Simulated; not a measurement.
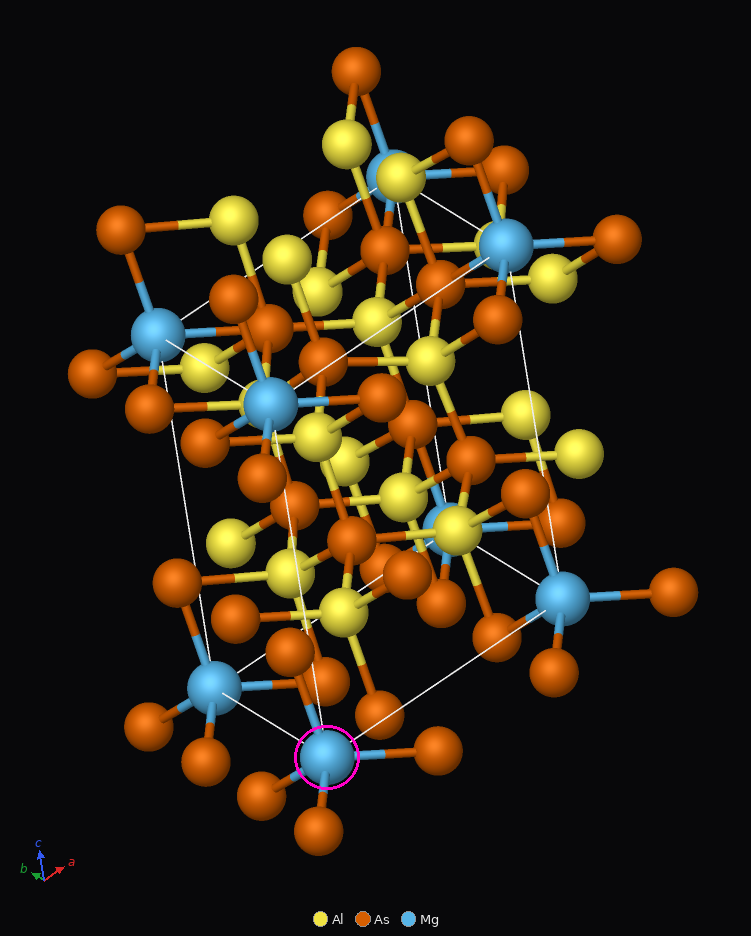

Crystal structure, ball-and-stick style, seen slightly off an axis. The wireframe shows the simulation cell. Every bond is drawn to its end, so some atoms lie outside the box.

Sticks join Al–As up to 3.04 Å, As–Mg up to 3.14 Å (cut-off distances).

The composition is MgAl₈As₈.

What lies around Al?

Answer. Each Al has four As in a tetrahedral arrangement.

One atom is circled. What is it, and what surrounds it?

Answer. It is the only magnesium atom in the cell, bonded to four As in a tetrahedral arrangement.

What extended units do the bonds make?

Answer. The bonds build a three-dimensional framework.

Source of the structure: a structure listed in the Materials Project, repeated into a supercell with a point defect put in. Later steps of the study changed the cell or its atoms. The atoms were relaxed in a fixed cell with DFT PBEsol, scalar-relativistic, plane waves, PAW.

Timing: a run of the PBEsol relaxation behind this (17 atoms in its input) took 16 s on 4 threads of Arm Neoverse V2, with a peak memory of 1.1 GiB. The host was shared, and the program was a development build.
